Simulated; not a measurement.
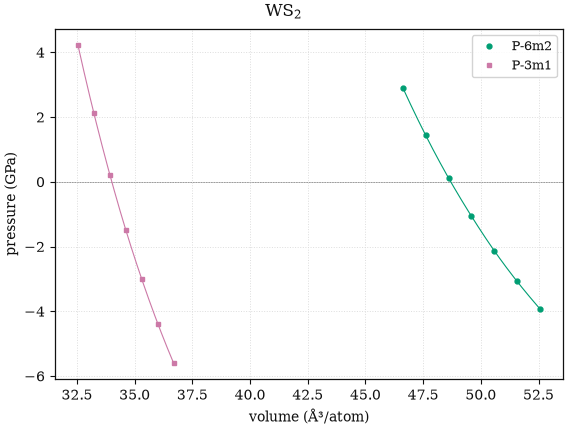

Pressure against volume, with one curve for each structure, for WS₂.

The fitted equilibrium volumes, smallest first, are P-3m1 34.007, P-6m2 48.694 Å³/atom. The fitted bulk moduli, smallest first, are P-6m2 60.7, P-3m1 87.1 GPa. For P-6m2, the pressure falls from 2.91 GPa at volume 46.62 Å³/atom to −3.93 GPa at 52.57 Å³/atom, and changes sign near 48.70 Å³/atom. For P-3m1, the pressure falls from 4.23 GPa at volume 32.54 Å³/atom to −5.61 GPa at 36.69 Å³/atom, and changes sign near 34.01 Å³/atom.

Computed with an electronic-structure code: all-electron LAPW DFT, no spin polarisation; energies at scaled volumes of the given cell, shape and fractions fixed, counted from the fit's minimum, third-order Birch-Murnaghan fit. Level: PBEsol.

| setting | value |
| --- | --- |
| k mesh | 10×10×2 |
| occupations | Fermi–Dirac |
| smearing width | 0.05 eV |
| potentials | all electron LAPW, scalar relativistic |

Caveats: the atomic fractions, and in a volume scan the shape, are frozen while scaling, which makes layered, chain and framework solids too stiff.

Of two timed runs behind this (PBEsol equation of state; inputs of 3 to 6 atoms), the shorter took 3.7 min of wall time and the longer 4.5 min, on 2 to 4 threads of Intel Xeon Platinum 8259CL (Skylake/Cascade Lake). The hosts were shared with other jobs. The program was a development build.
